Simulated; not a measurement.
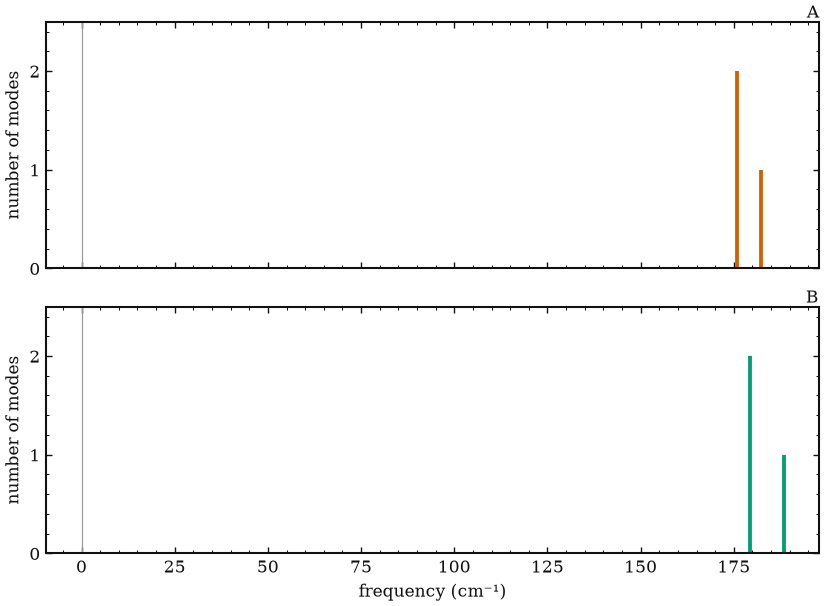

The figure compares two calculations of the zone-centre optical phonon frequencies (the three acoustic modes are left out). The first is for MnIr, space group P4/mmm (No. 123).

Cell as given: a = 2.584 Å, b = 2.584 Å, c = 3.546 Å, α = 90.00°, β = 90.00°, γ = 90.00°; 2 atoms.

Computed with an electronic-structure code: harmonic phonon frequencies at the zone centre with atoms at rest in the given cell, without the long-range term of polar modes, the three translations left out, imaginary frequencies are negative; plane waves with PAW datasets, Γ-centred k mesh. Level: LDA, no spin polarisation.

```tsv
setting	value
wave cutoff	420 eV
k mesh	16×16×12
occupations	Fermi–Dirac
smearing width	0.15 eV
volume relative to the relaxed cell	0.98
phonon method	linear response
```

In the second, the cell is expanded by 0.7 % in volume, to 11.92 Å³/atom.

### Which of A and B is the second calculation, and what did the change do?

A. The highest mode falls from 188.4 to 182.3 cm⁻¹ (−3.2 %) and the lowest optical mode falls from 179.4 to 175.8 cm⁻¹ (−2.0 %). The shift of the highest mode amounts to a Grüneisen parameter of 4.79.

For both, limits of the calculation: metal sensitive to the k mesh; no spin polarisation, a magnetic state may lie lower.

Cost: of two timed runs behind this (LDA phonon), the shorter took 2.3 min of wall time and the longer 2.4 min, on one thread of AMD EPYC (Zen 3). Launch command: `dft run input.yaml --threads 1 --pin off --max-ram 3072MiB --backend cpu --events-out ev --progress --plain --runs-dir out`. The hosts were shared, and the program was a development build.
